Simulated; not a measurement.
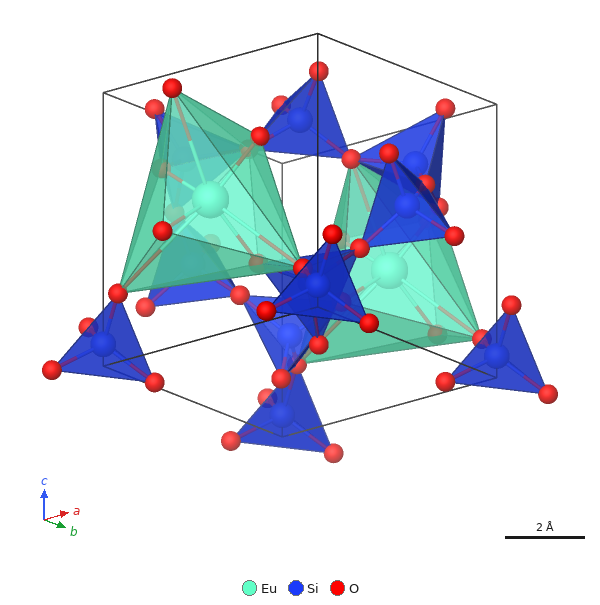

*The input geometry (polyhedral view of the cell of the calculation, seen at an oblique angle; polyhedra are completed across the faces of the cell). An atom can appear more than once, as a periodic image.*

# EuSi7O16 (charge −1): single-point calculation (part 1 of 2)

EuSi7O16 (defect cell, 24 atoms in the cell, total charge −1), computed with DFT PBE+U, scalar-relativistic, plane waves, PAW, Ueff = 6 eV on Eu f, spin-polarised.

The structure derives from a Materials Project entry. It belongs to a series of runs on one base structure; here: search for the state of the open shells. Figures and captions count atoms from 1; the log counts them from 0 in places.

## The program's output
```
Eu: projections on atomic orbitals take those of the free atom [Kr 4d10] 4f7 5s2 5p6 5d0 6s2, of charge +0.00 (hamiltonian.pseudopotentials.projection_atoms); the dataset's partial waves leave at most 1.0e-3 of an orbital's norm unspanned inside its sphere
Si: projections on atomic orbitals take those of the free atom [Ne] 3s2 3p2, of charge +0.00 (hamiltonian.pseudopotentials.projection_atoms); the dataset's partial waves leave at most 6.1e-8 of an orbital's norm unspanned inside its sphere
O: projections on atomic orbitals take those of the free atom [He] 2s2 2p4, of charge +0.00 (hamiltonian.pseudopotentials.projection_atoms); the dataset's partial waves leave at most 1.9e-8 of an orbital's norm unspanned inside its sphere
Engine: dft, aarch64-unknown-linux-gnu
Pseudopotentials: kind: paw
Pseudopotential: Eu, paw, valence charge 17, recommended cutoff 420 eV (normal), Eu.paw
Pseudopotential: Si, paw, valence charge 4, recommended cutoff 420 eV (normal), Si.paw
Pseudopotential: O, paw, valence charge 6, recommended cutoff 420 eV (normal), O.paw
Functional definition: PBE
  parameter kappa = 0.804
  parameter beta = 0.06672455060314922
  exchange = pbe_x(kappa = kappa, mu = beta*pi^2/3)
  correlation = pbe_c(beta = beta)
Crystal: 24 atoms, lattice volume = 372.474 Å³
Basis set: ecut = 420 eV, 7285 PW (Γ), exchange–correlation on 96×96×100 points (8 copies of the dense FFT grid, shifted against one another)
Bands: 98, of which v1, the nominal top of the filled ones, is band 71 counted from 1 (70 counted from 0)
Symmetry: 2 space group operations
Space group: P2 (ITA 3), of the structure as read, at distance tolerance 7.2e-5 Å
Magnetic group: BNS 3.1 (UNI 8), of the structure as read, at distance tolerance 7.2e-5 Å
k-points: 1
Non-local potential: Eu, projectors of the file, l = 0: 3, l = 1: 2, l = 2: 2, l = 3: 3
Non-local potential: Si, projectors of the file, l = 0: 2, l = 1: 2, l = 2: 2
Non-local potential: O, projectors of the file, l = 0: 2, l = 1: 2, l = 2: 1
PAW form: soft (Blöchl's): semilocal exchange-correlation on the pseudo side does not see the compensation charge
PAW one-centre angular grid: Eu, 590 points (default); XC on 64 Gauss nodes
PAW one-centre angular grid: Si, 110 points (default); XC on 64 Gauss nodes
PAW one-centre angular grid: O, 110 points (default); XC on 64 Gauss nodes
Initial density: superposition of atomic densities (chi_scale 0.1, normalization cell, long waves kept (reshape's long-wave potential 0.13 eV rms))
Starting moments: Σ|m| = 6 μB on 1 of 24 sites
Initial wavefunctions: pseudopotential atomic-orbital guess
Functional: x = pbe(κ = 0.804, μ = 0.2195149727645171), c = pbe(β = 0.06672455060314922)
SCF iter   1: F=—  HF=-22323.929162 eV  |F-HF|=—  |Δ(HF+E_count)|=         —  Δρ=1.05e-1 (↑9.10e-2 ↓1.05e-1)  dr2=4.36e1  dr2_m=2.27e1  M=6.000 μB ∫|m|=6.356 μB  β_m=1.00  ethr=3.10e-3  ⟨swp⟩=6.5  Hψ=916  notcnv=0  defer=10
preconditioner: auto → Resta (q_TF=auto, 2.323 Å⁻¹)  ε∞=2.9  [insulator: Δε(μ)=0.103 eV  Ē_g=16.526 eV  σ=0.020 eV  W_gap=1.00  n_scr=80 (ndim 8)  ℏωp=22.8 eV  f_vac=0.106  D(μ)=0.09/eV (n_scr^D=0)  ε∞_Penn≈2.9]
spin=Collinear: Resta preconditioning applied to the charge; magnetization (m = ρ↑ − ρ↓) channel mixes plain (no charge-response kernel on spin).
SCF iter   2: F=—  HF=-22308.573893 eV  |F-HF|=—  |Δ(HF+E_count)|=    1.54e1  Δρ=2.77e-2 (↑2.60e-2 ↓2.77e-2)  dr2=8.82e0  dr2_m=3.98e-1  M=6.000 μB ∫|m|=6.552 μB  β_m=1.00  ethr=3.10e-3  ⟨swp⟩=3.0  Hψ=461  notcnv=0  defer=41
SCF iter   3: F=—  HF=-22309.720397 eV  |F-HF|=—  |Δ(HF+E_count)|=    1.15e0  Δρ=1.43e-2 (↑1.42e-2 ↓1.43e-2)  dr2=1.54e0  dr2_m=2.21e-3  M=6.000 μB ∫|m|=6.531 μB  β_m=0.30  ethr=3.10e-3  ⟨swp⟩=3.0  Hψ=331  notcnv=0  defer=41
SCF iter   4: F=—  HF=-22313.047119 eV  |F-HF|=—  |Δ(HF+E_count)|=    3.33e0  Δρ=6.92e-3 (↑6.92e-3 ↓4.37e-3)  dr2=1.96e-1  dr2_m=5.21e-2  M=6.000 μB ∫|m|=6.332 μB  β_m=0.30  ethr=1.08e-3  ⟨swp⟩=3.5  Hψ=401  notcnv=0  defer=39
SCF iter   5: F=—  HF=-22314.965396 eV  |F-HF|=—  |Δ(HF+E_count)|=    1.92e0  Δρ=3.86e-3 (↑1.78e-3 ↓3.86e-3)  dr2=3.90e-2  dr2_m=1.76e-2  M=6.000 μB ∫|m|=6.355 μB  β_m=1.00  ethr=1.38e-4  ⟨swp⟩=4.0  Hψ=306  notcnv=0  defer=39
SCF iter   6: F=—  HF=-22315.794570 eV  |F-HF|=—  |Δ(HF+E_count)|=   8.29e-1  Δρ=2.17e-3 (↑2.17e-3 ↓1.50e-3)  dr2=1.89e-2  dr2_m=6.64e-3  M=6.000 μB ∫|m|=6.260 μB  β_m=0.30  ethr=2.75e-5  ⟨swp⟩=3.5  Hψ=365  notcnv=0  defer=39
SCF iter   7: F=—  HF=-22316.192732 eV  |F-HF|=—  |Δ(HF+E_count)|=   3.98e-1  Δρ=1.44e-3 (↑8.56e-4 ↓1.44e-3)  dr2=2.67e-3  dr2_m=4.03e-3  M=6.000 μB ∫|m|=6.249 μB  β_m=0.30  ethr=1.33e-5  ⟨swp⟩=4.5  Hψ=349  notcnv=0  defer=39
Mixer restart at iter 7: flushing history
spin-set hold released at iteration 7 (site moments contracting): the magnetisation degrees of freedom join the quasi-Newton model from the next iteration; the mixer history was flushed
SCF iter   8: F=—  HF=-22316.356182 eV  |F-HF|=—  |Δ(HF+E_count)|=   1.63e-1  Δρ=1.56e-3 (↑1.56e-3 ↓1.17e-3)  dr2=1.77e-3  dr2_m=6.13e-3  M=6.000 μB ∫|m|=6.221 μB  β_m=0.61  ethr=1.88e-6  ⟨swp⟩=2.5  Hψ=356  notcnv=0  defer=39
SCF iter   9: F=—  HF=-22316.535394 eV  |F-HF|=—  |Δ(HF+E_count)|=   1.79e-1  Δρ=8.96e-4 (↑4.82e-4 ↓8.96e-4)  dr2=5.30e-3  dr2_m=2.94e-4  M=6.000 μB ∫|m|=6.186 μB  β_m=0.58  ethr=1.24e-6  ⟨swp⟩=4.0  Hψ=497  notcnv=0  defer=39
SCF iter  10: F=—  HF=-22316.535439 eV  |F-HF|=—  |Δ(HF+E_count)|=   4.53e-5  Δρ=4.35e-4 (↑4.35e-4 ↓2.34e-4)  dr2=5.32e-4  dr2_m=2.84e-4  M=6.000 μB ∫|m|=6.174 μB  β_m=0.64  ethr=1.24e-6  ⟨swp⟩=3.0  Hψ=368  notcnv=0  defer=39
SCF iter  11: F=—  HF=-22316.535455 eV  |F-HF|=—  |Δ(HF+E_count)|=   1.57e-5  Δρ=1.92e-4 (↑1.92e-4 ↓1.07e-4)  dr2=1.05e-4  dr2_m=5.57e-5  M=6.000 μB ∫|m|=6.173 μB  β_m=0.57  ethr=3.74e-7  ⟨swp⟩=2.0  Hψ=278  notcnv=0  defer=39
SCF iter  12: F=—  HF=-22316.535449 eV  |F-HF|=—  |Δ(HF+E_count)|=   5.47e-6  Δρ=7.63e-5 (↑7.63e-5 ↓3.96e-5)  dr2=1.19e-5  dr2_m=9.89e-6  M=6.000 μB ∫|m|=6.173 μB  β_m=0.78  ethr=7.38e-8  ⟨swp⟩=2.0  Hψ=308  notcnv=0  defer=39
SCF iter  13: F=—  HF=-22316.535472 eV  |F-HF|=—  |Δ(HF+E_count)|=   2.30e-5  Δρ=1.32e-5 (↑1.32e-5 ↓6.36e-6)  dr2=4.21e-7  dr2_m=1.85e-7  M=6.000 μB ∫|m|=6.172 μB  β_m=0.89  ethr=8.37e-9  ⟨swp⟩=2.5  Hψ=321  notcnv=0  defer=39
SCF iter  14: F=—  HF=-22316.535492 eV  |F-HF|=—  |Δ(HF+E_count)|=   1.99e-5  Δρ=1.22e-5 (↑1.22e-5 ↓4.65e-6)  dr2=2.84e-7  dr2_m=1.18e-7  M=6.000 μB ∫|m|=6.172 μB  β_m=0.95  ethr=7.04e-11  ⟨swp⟩=18.5  Hψ=1331  notcnv=0
SCF iter  15: F=—  HF=-22316.535508 eV  |F-HF|=—  |Δ(HF+E_count)|=   1.57e-5  Δρ=1.17e-5 (↑1.17e-5 ↓4.43e-6)  dr2=2.40e-7  dr2_m=1.10e-7  M=6.000 μB ∫|m|=6.172 μB  β_m=0.51  ethr=2.00e-10  ⟨swp⟩=2.5  Hψ=300  notcnv=0
SCF iter  16: F=—  HF=-22316.535548 eV  |F-HF|=—  |Δ(HF+E_count)|=   4.00e-5  Δρ=1.05e-5 (↑1.05e-5 ↓1.95e-6)  dr2=1.22e-7  dr2_m=9.76e-8  M=6.000 μB ∫|m|=6.172 μB  β_m=0.13  ethr=1.69e-10  ⟨swp⟩=3.5  Hψ=387  notcnv=0
SCF iter  17: F=—  HF=-22316.535580 eV  |F-HF|=—  |Δ(HF+E_count)|=   3.17e-5  Δρ=9.68e-6 (↑9.68e-6 ↓1.79e-6)  dr2=8.35e-8  dr2_m=8.63e-8  M=6.000 μB ∫|m|=6.172 μB  β_m=0.18  ethr=7.04e-11  ⟨swp⟩=7.5  Hψ=848  notcnv=0
SCF iter  18: F=—  HF=-22316.535638 eV  |F-HF|=—  |Δ(HF+E_count)|=   5.79e-5  Δρ=8.78e-6 (↑8.78e-6 ↓2.04e-6)  dr2=6.79e-8  dr2_m=7.28e-8  M=6.000 μB ∫|m|=6.172 μB  β_m=0.50  ethr=5.88e-11  ⟨swp⟩=8.0  Hψ=895  notcnv=0
SCF iter  19: F=—  HF=-22316.535762 eV  |F-HF|=—  |Δ(HF+E_count)|=   1.24e-4  Δρ=9.28e-6 (↑9.28e-6 ↓3.46e-6)  dr2=1.59e-7  dr2_m=9.62e-8  M=6.000 μB ∫|m|=6.171 μB  β_m=1.00  ethr=4.78e-11  ⟨swp⟩=10.0  Hψ=1131  notcnv=0
SCF iter  20: F=—  HF=-22316.535792 eV  |F-HF|=—  |Δ(HF+E_count)|=   3.04e-5  Δρ=1.10e-5 (↑1.10e-5 ↓2.85e-6)  dr2=1.33e-7  dr2_m=1.26e-7  M=6.000 μB ∫|m|=6.171 μB  β_m=1.00  ethr=4.78e-11  ⟨swp⟩=4.5  Hψ=449  notcnv=0
SCF iter  21: F=—  HF=-22316.535807 eV  |F-HF|=—  |Δ(HF+E_count)|=   1.48e-5  Δρ=1.73e-5 (↑1.73e-5 ↓7.85e-6)  dr2=7.00e-7  dr2_m=2.70e-7  M=6.000 μB ∫|m|=6.171 μB  β_m=1.00  ethr=4.78e-11  ⟨swp⟩=4.5  Hψ=485  notcnv=0  recentre
SCF iter  22: F=—  HF=-22316.535808 eV  |F-HF|=—  |Δ(HF+E_count)|=   1.45e-6  Δρ=1.77e-5 (↑1.77e-5 ↓9.60e-6)  dr2=1.10e-6  dr2_m=2.43e-7  M=6.000 μB ∫|m|=6.171 μB  β_m=1.00  ethr=4.78e-11  ⟨swp⟩=2.0  Hψ=297  notcnv=0
SCF iter  23: F=—  HF=-22316.535814 eV  |F-HF|=—  |Δ(HF+E_count)|=   6.09e-6  Δρ=1.71e-5 (↑1.71e-5 ↓1.36e-5)  dr2=1.86e-6  dr2_m=1.70e-7  M=6.000 μB ∫|m|=6.171 μB  β_m=1.00  ethr=4.78e-11  ⟨swp⟩=4.0  Hψ=471  notcnv=0
SCF iter  24: F=—  HF=-22316.535817 eV  |F-HF|=—  |Δ(HF+E_count)|=   2.40e-6  Δρ=1.64e-5 (↑1.64e-5 ↓1.33e-5)  dr2=2.12e-6  dr2_m=7.28e-8  M=6.000 μB ∫|m|=6.171 μB  β_m=0.80  ethr=4.78e-11  ⟨swp⟩=4.5  Hψ=509  notcnv=0
SCF iter  25: F=—  HF=-22316.535814 eV  |F-HF|=—  |Δ(HF+E_count)|=   3.05e-6  Δρ=1.30e-5 (↑1.30e-5 ↓3.84e-6)  dr2=3.24e-7  dr2_m=1.44e-7  M=6.000 μB ∫|m|=6.171 μB  β_m=0.90  ethr=4.78e-11  ⟨swp⟩=4.0  Hψ=445  notcnv=0
SCF iter  26: F=—  HF=-22316.535819 eV  |F-HF|=—  |Δ(HF+E_count)|=   5.22e-6  Δρ=6.22e-6 (↑6.22e-6 ↓1.86e-6)  dr2=7.24e-8  dr2_m=3.28e-8  M=6.000 μB ∫|m|=6.171 μB  β_m=0.95  ethr=4.78e-11  ⟨swp⟩=6.0  Hψ=812  notcnv=0
iter 27 met the thresholds in force, and the SCF goes on: an eigenvalue changes by 1.15 meV, over its tolerance of 0.09 meV (output.eigenvalues, Limitations)
SCF iter  27: F=-22316.535821 eV  HF=-22316.535821 eV  |F-HF|=8.72e-8  |Δ(HF+E_count)|=   1.88e-6  Δρ=3.27e-6 (↑3.27e-6 ↓2.62e-6)  dr2=8.82e-8  dr2_m=2.25e-9  M=6.000 μB ∫|m|=6.171 μB  β_m=0.72  ethr=4.78e-11  ⟨swp⟩=6.5  Hψ=800  notcnv=0
SCF iter  28: F=-22316.535821 eV  HF=-22316.535821 eV  |F-HF|=6.95e-10  |Δ(HF+E_count)|=   1.86e-8  Δρ=2.62e-7 (↑2.62e-7 ↓1.68e-7)  dr2=8.11e-10  dr2_m=7.03e-11  M=6.000 μB ∫|m|=6.171 μB  ethr=4.78e-11  ⟨swp⟩=2.0  Hψ=642  notcnv=0
SCF 1 converged in 28 iterations: F = -22316.535821 eV  dr2 = 8.11e-10
  greatest PAW one-centre occupation: 1.000 electrons in one spin orbital (limit 2), on the Eu atom at site 0 (counted from 0), in its partial waves of l = 0
Symmetry: 1 space group operations
Initial density: read from a saved state, or passed on in memory by an earlier SCF of this step, an earlier step, the calling program or the single point that the run made first
Starting moments: Σ|m| = 6 μB on 1 of 24 sites; this step starts from the density that it was given
iter 1 solved again at ethr=3.81e-11 eV; its pass at ethr=7.04e-7 eV (dr2=5.41e-8 eV) is discarded
SCF iter   1: F=—  HF=-22316.535821 eV  |F-HF|=—  |Δ(HF+E_count)|=         —  Δρ=2.61e-7 (↑2.61e-7 ↓1.67e-7)  dr2=8.04e-10  dr2_m=7.08e-11  M=6.000 μB ∫|m|=6.171 μB  ethr=3.81e-11  ⟨swp⟩=1.0  Hψ=2322  notcnv=0
preconditioner: auto → Resta (q_TF=auto, 2.323 Å⁻¹)  ε∞=3.2  [insulator: Δε(μ)=2.408 eV  Ē_g=15.460 eV  σ=0.020 eV  W_gap=1.00  n_scr=80 (ndim 8)  ℏωp=22.8 eV  f_vac=0.217  D(μ)=0.00/eV (n_scr^D=0)  ε∞_Penn≈3.2]
spin=Collinear: Resta preconditioning applied to the charge; magnetization (m = ρ↑ − ρ↓) channel mixes plain (no charge-response kernel on spin).
SCF iter   2: F=—  HF=-22316.535821 eV  |F-HF|=—  |Δ(HF+E_count)|=   9.42e-8  Δρ=7.05e-6 (↑6.82e-6 ↓7.05e-6)  dr2=6.43e-7  dr2_m=4.13e-9  M=6.000 μB ∫|m|=6.171 μB  ethr=7.04e-7  ⟨swp⟩=1.0  Hψ=524  notcnv=0
SCF iter   3: F=-22316.535821 eV  HF=-22316.535821 eV  |F-HF|=1.92e-8  |Δ(HF+E_count)|=   1.02e-7  Δρ=1.14e-6 (↑1.14e-6 ↓8.41e-7)  dr2=1.61e-8  dr2_m=3.23e-10  M=6.000 μB ∫|m|=6.171 μB  ethr=7.04e-11  ⟨swp⟩=1.5  Hψ=403  notcnv=0
an SCF along what the orbitals of the run's state read of its open shells (or to have them read: on a GPU, or by another smearing), with 1 of the crystal's symmetry operations given up, reached no lower state that the run goes on to. This is no proof of a minimum
SCF converged after 28 iterations
an eigenvalue changed by more than its tolerance at an iteration that met the thresholds in force, so the SCF went on 1 time: the last check found none over its tolerance
Magnetization: 6.0000 μB (74.0000 up, 68.0000 down)
Absolute magnetization: 6.1710 μB (∫|ρ↑−ρ↓|, with the PAW one-centre terms)
Spin contamination: 0.0134 ħ² per cell (⟨S²⟩ above its minimum at these occupations)
Per-site moments (μB) at R_I (Å): [(5.797219206709223, 0.8938392001114769), (3.4329992550036557e-6, 0.674651020809967), (-2.358385632550242e-5, 0.6682675538907109), (3.258422257778977e-6, 0.6745693749341853), (-0.00012302594668684892, 0.6628327479757454), (-0.00012510834333622604, 0.6629596551283964), (-0.00012302594668697807, 0.6628327479757454), (-0.0001251083433362219, 0.6629596551283963), (-0.015461281979249111, 0.6628327479757454), (-0.0006097289577358368, 0.6727894600991933), (-7.580909715336445e-5, 0.6682675538907111), (-0.00020286733590945118, 0.6756108076092753), (-0.0006167544940480322, 0.6730770132842598), (-8.370013055146161e-5, 0.6684078276517595), (-0.00019255317906025652, 0.6752967036677573), (-0.015585909890224278, 0.6629596551283963), (-0.0001925531790604012, 0.6752967036677575), (-0.015585909890224075, 0.6629596551283964), (-0.0006167544940479772, 0.6730770132842598), (-8.370013055154654e-5, 0.6684078276517597), (-7.580909715337537e-5, 0.6682675538907109), (-0.000202867335909438, 0.6756108076092753), (-0.015461281979249175, 0.6628327479757454), (-0.0006097289577359046, 0.6727894600991935)]
Free energy (F): -22316.535821 eV
Harris-Foulkes:  -22316.535821 eV  (|F-HF|=6.95e-10)
Internal energy: -22316.535821 eV  (E = F + TS)
E sigma→0 (E₀):  -22316.535821 eV
Fermi energy:    3.476779 eV
```

Timing: the PBE+U single point behind this (24 atoms in its input) needed 9.9 s on 8 threads of Arm Neoverse V1, with a peak memory of 0.64 GiB. Launch command: `dft run input.yaml --threads 8 --pin off --max-ram 16384MiB --backend cpu --events-out ev --progress --plain --runs-dir out`. The host was shared, so the time is rough. The program was a development build.
